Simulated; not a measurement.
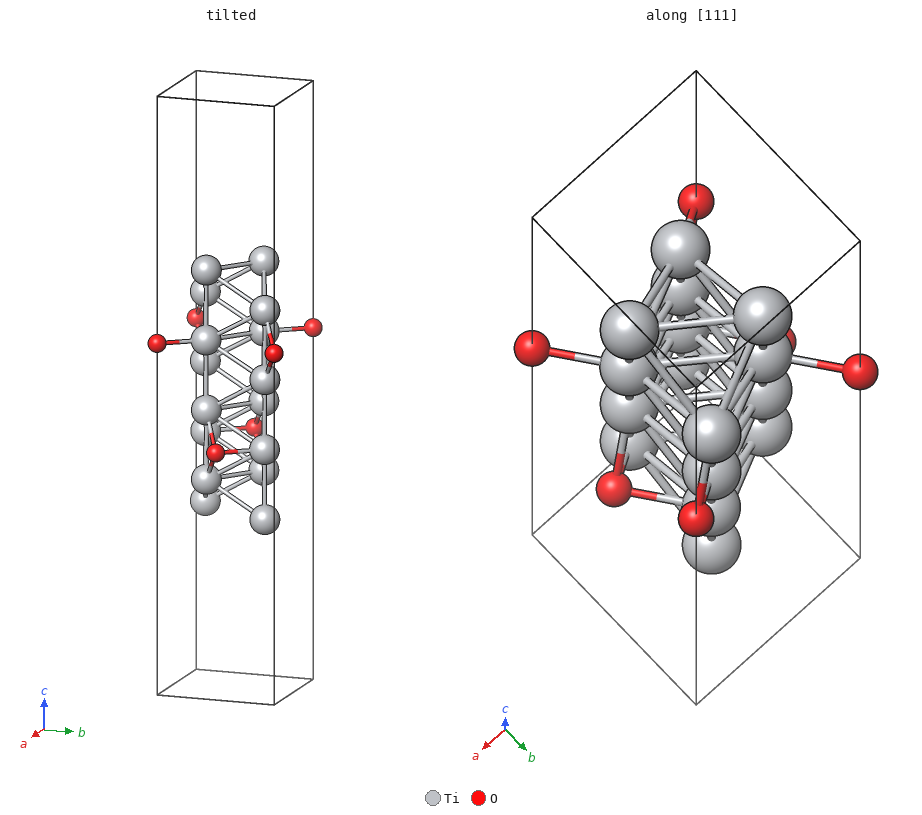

A ball-and-stick rendering, viewed slightly off an axis and along [111]. The lines enclose the simulation cell; boundary atoms appear with their images. Cell: a = 4.749 Å, b = 5.115 Å, c = 25.355 Å, α = 90.00°, β = 90.00°, γ = 90.00°.

- The stoichiometry is Ti8O.
- It has 18 atoms to the cell (16 Ti, 2 O).
- Neighbours within bonding distance: Ti 7 to 13 (mean 11.2) and O 6.

The structure was taken from a structure based on an entry of the Crystallography Open Database, from which, or from its relaxed cell, a slab was cut. Earlier steps of the study, as a rule a relaxation of our own, may have changed the cell and positions, so they can lie some per cent off the listed ones. It was run through an electronic-structure code as a DFT input.

At this level of theory the run's own cell isn't at rest (force components up to 0.7 eV/Å), so its distances can differ from those at equilibrium, the more so the softer the solid.

Cost: the PBE single point behind this (18 atoms in its input) needed 2.8 min of wall time on 2 threads of Intel Xeon Platinum 8488C (Sapphire Rapids), with a peak memory of 2 GiB. The host was shared, so the time is rough. The program was a development build.
